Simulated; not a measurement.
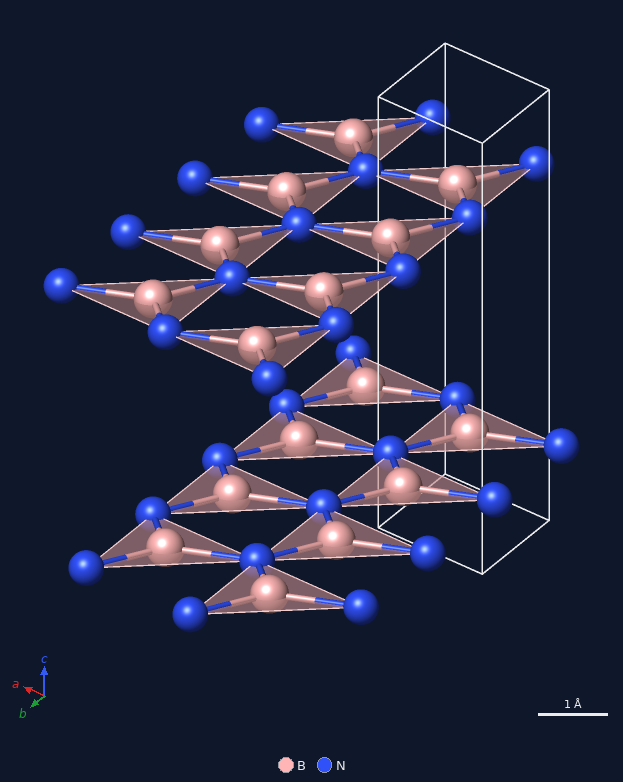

Fig. 1: The structure as given in the input (polyhedral view of the cell of the calculation, repeated 2 × 4 × 1, seen at an oblique angle; polyhedra are completed across the faces of the cell). An atom can appear more than once, as a periodic image.

## BN: band-structure calculation (part 1 of 2)

BN (4 atoms in the cell), computed with DFT, PBEsol, PAW with the program's default frozen-core files, scalar-relativistic, no spin polarisation.

The structure derives from an entry of the Crystallography Open Database. It belongs to a series of runs on one base structure; here: PAW files in place of LAPW.

The program's output:
```
Engine: dft, aarch64-unknown-linux-gnu
Pseudopotentials: kind: paw
Pseudopotential: B, paw, valence charge 3, recommended cutoff 420 eV (normal), B.paw
Pseudopotential: N, paw, valence charge 5, recommended cutoff 420 eV (normal), N.paw
Functional definition: PBEsol
  exchange = pbesol_x
  correlation = pbesol_c
Crystal: 4 atoms, lattice volume = 36.170 Å³
Basis set: ecut = 420 eV, 713 PW (Γ), exchange–correlation on 36×36×90 points (8 copies of the dense FFT grid, shifted against one another)
Bands: 12, of which v1, the nominal top of the filled ones, is band 8 counted from 1 (7 counted from 0)
Symmetry: 24 space group operations
Space group: P63/mmc (ITA 194), of the structure as read, at distance tolerance 3.3e-5 Å
k-points: 48 of 484
Non-local potential: B, projectors of the file, l = 0: 2, l = 1: 2, l = 2: 1
Non-local potential: N, projectors of the file, l = 0: 2, l = 1: 2, l = 2: 1
PAW form: soft (Blöchl's): semilocal exchange-correlation on the pseudo side does not see the compensation charge
PAW frozen core: B, regenerated for the run's functional, and the local potential with it (the file was generated under x = pbe(κ = 0.804, μ = 0.2195149727645171), c = pbe(β = 0.06672455060314922))
PAW frozen core: N, regenerated for the run's functional, and the local potential with it (the file was generated under x = pbe(κ = 0.804, μ = 0.2195149727645171), c = pbe(β = 0.06672455060314922))
PAW one-centre angular grid: B, 110 points (default); XC on 64 Gauss nodes
PAW one-centre angular grid: N, 110 points (default); XC on 64 Gauss nodes
Initial density: superposition of atomic densities (neutral atoms: chi_scale 0, normalization atom), corrected by the library's trained network
Initial wavefunctions: pseudopotential atomic-orbital guess
Functional: x = pbesol(κ = 0.804, μ = 0.12345679012345678), c = pbesol(β = 0.046)
SCF iter   1: F=—  HF=-1067.560461 eV  |F-HF|=—  |Δ(HF+E_count)|=         —  Δρ=8.62e-3  dr2=2.42e-2  ethr=1.77e-3  ⟨swp⟩=6.6  Hψ=3542  notcnv=0
preconditioner: auto → none  [insulator: Δε(μ)=4.140 eV  Ē_g=15.680 eV  σ=0.030 eV  W_gap=1.00  n_scr=4 (ndim 8)  ℏωp=24.7 eV  f_vac=0.023  D(μ)=0.00/eV (n_scr^D=0)  ε∞_Penn≈3.5]
SCF iter   2: F=—  HF=-1067.554608 eV  |F-HF|=—  |Δ(HF+E_count)|=   5.85e-3  Δρ=3.05e-3  dr2=2.34e-3  ethr=1.51e-4  ⟨swp⟩=2.6  Hψ=1468  notcnv=0
SCF iter   3: F=—  HF=-1067.554064 eV  |F-HF|=—  |Δ(HF+E_count)|=   5.45e-4  Δρ=8.40e-4  dr2=1.61e-4  ethr=1.46e-5  ⟨swp⟩=2.1  Hψ=979  notcnv=0
SCF iter   4: F=—  HF=-1067.554148 eV  |F-HF|=—  |Δ(HF+E_count)|=   8.44e-5  Δρ=1.35e-4  dr2=2.98e-6  ethr=1.01e-6  ⟨swp⟩=2.7  Hψ=975  notcnv=0
SCF iter   5: F=—  HF=-1067.554152 eV  |F-HF|=—  |Δ(HF+E_count)|=   4.14e-6  Δρ=1.51e-5  dr2=3.84e-8  ethr=1.86e-8  ⟨swp⟩=2.2  Hψ=894  notcnv=0
SCF iter   6: F=-1067.554152 eV  HF=-1067.554152 eV  |F-HF|=9.34e-10  |Δ(HF+E_count)|=   6.33e-8  Δρ=1.11e-6  dr2=2.55e-10  ethr=2.40e-10  ⟨swp⟩=5.4  Hψ=3251  notcnv=0
the search or the solves at the SCF's close seem to have found levels that the self-consistency loop had missed (the run counts 1). By its estimate they hold under 1e-12 electrons; where the run keeps them, the occupations were computed again with them
SCF 1 converged in 6 iterations: F = -1067.554152 eV  dr2 = 2.55e-10
  greatest PAW one-centre occupation: 0.795 electrons in one spin orbital (limit 2), on the N atom at site 3 (counted from 0), in its partial waves of l = 0
```

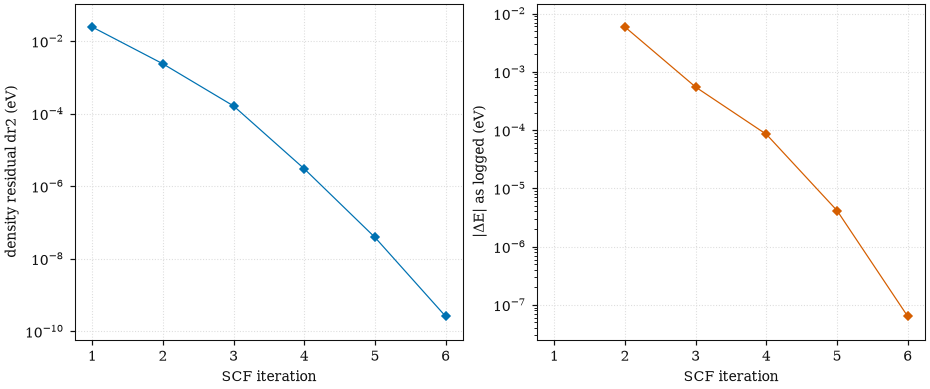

Fig. 2: Convergence of the self-consistent field: density residual dr2 and size of the energy change against the SCF iteration. The residual falls at every step.

```
NSCF: frozen V_eff on 113 k-points
SCF converged after 6 iterations
Free energy (F): -1067.554152 eV
Harris-Foulkes:  -1067.554152 eV  (|F-HF|=9.34e-10)
Internal energy: -1067.554152 eV  (E = F + TS)
E sigma→0 (E₀):  -1067.554152 eV
Fermi energy:    6.781632 eV
--- Per-component energies (eV) ---
  E_band       = -39.721455
  E_kinetic    = 365.571606
  E_local      = -694.071434  (includes V_loc(G=0)·N_el)
  E_nonlocal   = 116.001827
  E_hartree    = 223.046241
  E_xc         = -182.453235
  E_vxc        = -227.364727  (∫ρ·V_xc dr)
  E_paw        = -397.859686  (= ΣΔE_a)
  E_vpaw       = -45.951617  (= ΣTr[D̂ρ^β])
  E_aug_tail   = 0.000197  (compensation charges beyond the density's cutoff)
  E_ewald      = -497.875287
  E_core_change = 0.085620  (= ΣΔE_core)
  E_smearing   = -0.000000  (= −TS)
  E_closure    = 0.000000  (closes the sum)
  Σ components = -1067.554152   (vs F -1067.554152, Δ=0.00e0)
--- Forces (eV/Å), atoms counted from 1 ---
  atom   1  B      0.00000000    -0.00000000     0.00000000
  atom   2  B     -0.00000000     0.00000000     0.00000000
  atom   3  N      0.00000000    -0.00000000     0.00000000
  atom   4  N     -0.00000000     0.00000000     0.00000000
  max |Σ_I F_I| component: 0.00e0 eV/Å
--- Stress (GPa, compression-positive) ---
        0.231293      -0.000000       0.000000
       -0.000000       0.231293       0.000000
        0.000000       0.000000       0.834879
  P = ⅓ Tr σ = 0.4325 GPa (4.325 kbar)
--- PAW observables at the nuclei: V_zz in 10²¹ V/m², potentials from the cell's mean, atoms counted from 1 ---
  atom   1  B  V_zz =    +2.794195   η = 0.0000   by run symmetry: allowed
            electrostatic potential = -322.128487 V   contact ρ = 482.117328 e/Å³
  atom   2  B  V_zz =    +2.794195   η = 0.0000   by run symmetry: allowed
            electrostatic potential = -322.128487 V   contact ρ = 482.117328 e/Å³
  atom   3  N  V_zz =    -0.106557   η = 0.0000   by run symmetry: allowed
            electrostatic potential = -511.767475 V   contact ρ = 1401.151196 e/Å³
  atom   4  N  V_zz =    -0.106557   η = 0.0000   by run symmetry: allowed
            electrostatic potential = -511.767475 V   contact ρ = 1401.151196 e/Å³
--- Band table (eV; the first three rows and the last of 48) ---
  k-point 0: bands = ["-13.1287", "-12.8322", "-1.6504", "0.4957", "3.3195", "3.3195", "3.3548", "3.3548", "9.6641", "14.7651", "16.1522", "16.1522"]
  k-point 1: bands = ["-13.0875", "-12.8781", "-1.3898", "0.1050", "3.3249", "3.3249", "3.3503", "3.3503", "10.3699", "13.8616", "16.1701", "16.1701"]
  k-point 2: bands = ["-12.9852", "-12.9852", "-0.7031", "-0.7031", "3.3374", "3.3374", "3.3374", "3.3374", "12.0479", "12.0479", "16.2129", "16.2129"]
  k-point 47: bands = ["-9.3437", "-9.3437", "-3.4809", "-3.4809", "-2.1592", "-2.1592", "4.5085", "4.5085", "9.2705", "9.2705", "16.5356", "16.5356"]
--- Löwdin populations: 4 sites ---
  site symbol       q [e]
     0      B      2.6192
     1      B      2.6192
     2      N      5.3249
     3      N      5.3249
  spilling = 0.006985 (of n_electrons = 16.000000)
--- Bader charges: 4 sites ---
  site symbol  charge [e]  shift [e]
     0      B      2.2176     0.0005
     1      B      2.2176     0.0005
     2      N     -2.2176     0.0005
     3      N     -2.2176     0.0005
  estimated error of the sums over rays = 3.7e-4 e
```

File bader_charges.tsv:
```
# site	symbol	x_ang	y_ang	z_ang	partial_charge_e	electrons	volume_ang3	relative_density_drop	shared_charge_e	partial_wave_shift_e
# quadrature_error_electrons = 3.7e-4
0	B	0.0000	1.4457	1.6653	2.21762	2.78238	2.15	-	2.21762	0.00045
1	B	1.2520	0.7228	4.9959	2.21762	2.78238	2.15	-	2.21762	0.00045
2	N	0.0000	1.4457	4.9959	-2.21762	9.21762	15.93	-	-2.21762	0.00045
3	N	1.2520	0.7228	1.6653	-2.21762	9.21762	15.93	-	-2.21762	0.00045
```

File dos.tsv:
```
# E-E_F[eV]	g_bin_mean(E)[states/eV]	N(E)
# format = dft-dos/2
# fermi_ev = 6.781632
# fermi_mp_grid = 11 11 4
# fermi_mp_shift = 0 0 0
# g_bin_mean(E): the states in a bin one row spacing wide, centred on E, divided by that spacing. States that the method places at a single energy (under output.dos.method: tetrahedron, those of a tetrahedron whose four corners have one energy) are counted whole in the row whose bin holds that energy (on the edge of two bins, in the lower row). The sum of g_bin_mean over a run of rows, times the row spacing, is the number of states from half a spacing under the first of them to half a spacing over the last (a plain sum, not the trapezoid rule).
-14.000000	0.000000e0	4.000000e0
-13.800000	0.000000e0	4.000000e0
-13.600000	0.000000e0	4.000000e0
-13.400000	0.000000e0	4.000000e0
-13.200000	0.000000e0	4.000000e0
-13.000000	0.000000e0	4.000000e0
-12.800000	0.000000e0	4.000000e0
-12.600000	0.000000e0	4.000000e0
-12.400000	0.000000e0	4.000000e0
-12.200000	0.000000e0	4.000000e0
-12.000000	0.000000e0	4.000000e0
-11.800000	0.000000e0	4.000000e0
-11.600000	0.000000e0	4.000000e0
-11.400000	0.000000e0	4.000000e0
-11.200000	0.000000e0	4.000000e0
-11.000000	2.332880e-1	4.000000e0
-10.800000	1.200556e0	4.185298e0
-10.600000	1.339911e0	4.407736e0
-10.400000	1.808638e0	4.730304e0
-10.200000	2.080259e0	5.146179e0
-10.000000	1.092530e0	5.451199e0
-9.800000	9.511043e-1	5.647723e0
-9.600000	8.854890e-1	5.831647e0
-9.400000	6.482773e-1	5.985207e0
-9.200000	6.127024e-1	6.109792e0
-9.000000	8.384972e-1	6.230288e0
-8.800000	9.935642e-1	6.438406e0
-8.600000	9.507633e-1	6.633422e0
-8.400000	9.300716e-1	6.819091e0
-8.200000	1.030487e0	7.012993e0
-8.000000	1.130290e0	7.230320e0
-7.800000	1.235027e0	7.465206e0
-7.600000	1.409035e0	7.728982e0
-7.400000	1.549429e0	8.026174e0
-7.200000	1.641819e0	8.347805e0
-7.000000	1.623944e0	8.675989e0
-6.800000	1.550914e0	9.000549e0
-6.600000	2.015571e0	9.325511e0
-6.400000	2.615437e0	9.803424e0
-6.200000	2.564326e0	1.034669e1
-6.000000	1.927380e0	1.080740e1
-5.800000	1.147793e0	1.109496e1
-5.600000	1.124851e0	1.130545e1
-5.400000	1.736949e0	1.157748e1
-5.200000	1.963081e0	1.198955e1
-5.000000	1.627834e0	1.232927e1
-4.800000	1.641737e0	1.265589e1
-4.600000	1.584947e0	1.298189e1
-4.400000	1.505021e0	1.328713e1
-4.200000	1.484753e0	1.358727e1
-4.000000	1.531917e0	1.389051e1
-3.800000	1.552479e0	1.419002e1
-3.600000	1.470431e0	1.451143e1
-3.400000	1.129398e0	1.475789e1
-3.200000	1.142148e0	1.498798e1
-3.000000	1.147242e0	1.521441e1
-2.800000	1.179988e0	1.544745e1
-2.600000	9.757075e-1	1.567076e1
-2.400000	7.678397e-1	1.584256e1
-2.200000	4.265733e-1	1.597070e1
-2.000000	0.000000e0	1.600000e1
-1.800000	0.000000e0	1.600000e1
-1.600000	0.000000e0	1.600000e1
-1.400000	0.000000e0	1.600000e1
-1.200000	0.000000e0	1.600000e1
-1.000000	0.000000e0	1.600000e1
-0.800000	0.000000e0	1.600000e1
-0.600000	0.000000e0	1.600000e1
-0.400000	0.000000e0	1.600000e1
-0.200000	0.000000e0	1.600000e1
0.000000	0.000000e0	1.600000e1
0.200000	0.000000e0	1.600000e1
0.400000	0.000000e0	1.600000e1
0.600000	0.000000e0	1.600000e1
0.800000	0.000000e0	1.600000e1
1.000000	0.000000e0	1.600000e1
1.200000	0.000000e0	1.600000e1
1.400000	0.000000e0	1.600000e1
1.600000	0.000000e0	1.600000e1
1.800000	0.000000e0	1.600000e1
2.000000	0.000000e0	1.600000e1
2.200000	1.708743e-1	1.600424e1
2.400000	5.778968e-1	1.607452e1
2.600000	1.384177e0	1.629717e1
```

Run time: the run behind this (4 atoms in its input) took 42 s (wall time) on one thread of Arm Neoverse V1, with a peak memory of 0.32 GiB. The command was `dft run input.yaml --threads 1 --pin off --max-ram 4096MiB --backend cpu --events-out ev --progress --plain --runs-dir out`. The host was shared, and the program was a development build.
